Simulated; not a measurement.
The coordinates of a crystal:

```cif
data_structure
_symmetry_space_group_name_H-M 'P 1'
_symmetry_Int_Tables_number 1
_cell_length_a 3.1335
_cell_length_b 3.1335
_cell_length_c 17.8767
_cell_angle_alpha 90.000
_cell_angle_beta 90.000
_cell_angle_gamma 120.000
_cell_volume 152.01
loop_
_atom_site_label
_atom_site_type_symbol
_atom_site_fract_x
_atom_site_fract_y
_atom_site_fract_z
_atom_site_occupancy
Mo1 Mo 0.00000 0.00000 0.00000 1
S1 S 0.66667 0.33333 0.08966 1
S2 S 0.00000 0.00000 0.24367 1
Mo2 Mo 0.66667 0.33333 0.33333 1
S3 S 0.33333 0.66667 0.42300 1
S4 S 0.66667 0.33333 0.57700 1
Mo3 Mo 0.33333 0.66667 0.66667 1
S5 S 0.00000 0.00000 0.75633 1
S6 S 0.33333 0.66667 0.91034 1
```

Question: Work out the structure from the coordinates.

Answer: The formula is MoS2. Space group R-3m (No. 166), lattice rhombohedral (trigonal R). This arrangement goes by the name cadmium chloride (CdCl₂) type. Cell content: 3 Mo, 6 S, that is 3 formula units. Around each Mo lie six S in a distorted octahedral arrangement at 2.42 Å. Each S has three Mo in a trigonal pyramidal arrangement at 2.42 Å. Not all metal-metal contacts are counted. The bonds build MoS2 layers parallel to (001).

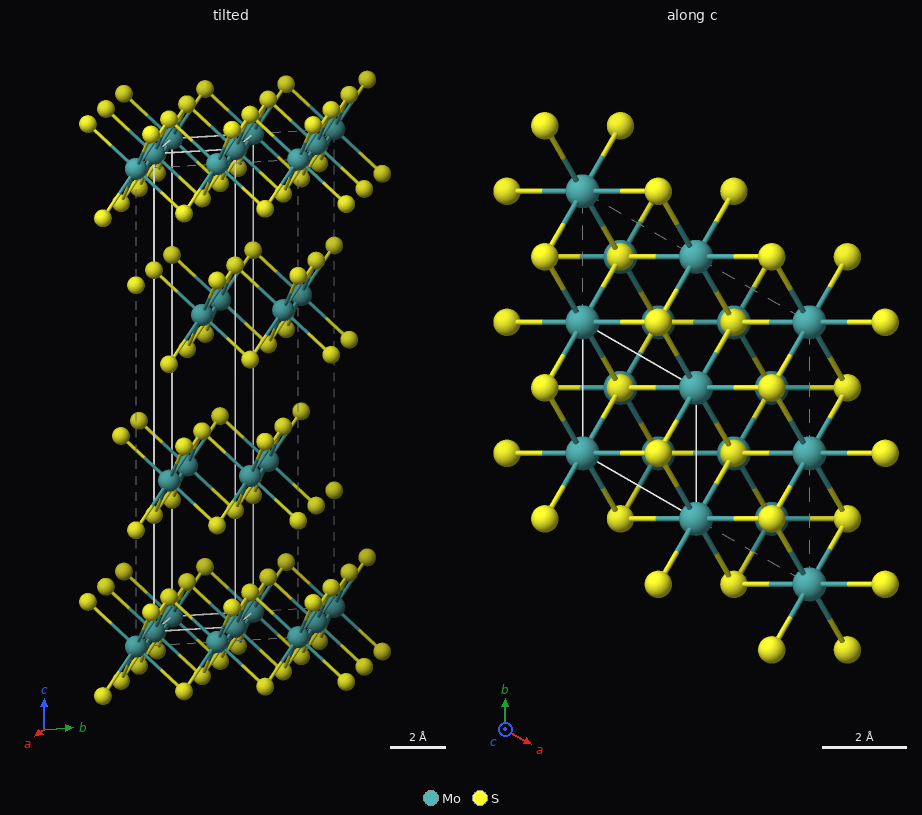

The crystal in a ball-and-stick representation, seen slightly off an axis and along the c axis. The conventional unit cell (solid box) is repeated to 2×2×1 cells. A few atoms beyond the faces are included.

Provenance: a structure as deposited in the Crystallography Open Database. Earlier steps of the study may have refined or changed the cell and positions. It was run through an electronic-structure code as a DFT input.

The PBE+D3(BJ) single point behind this (12 atoms in its input) took 1.8 min on one thread of AMD EPYC 9R45 (Zen 5), with a peak memory of 2.3 GiB. Command: `dft run input.yaml --threads 1 --pin off --max-ram 2560MiB --backend cpu --events-out ev --progress --plain --runs-dir out`. The host was shared, so the time is rough. The program was a development build.
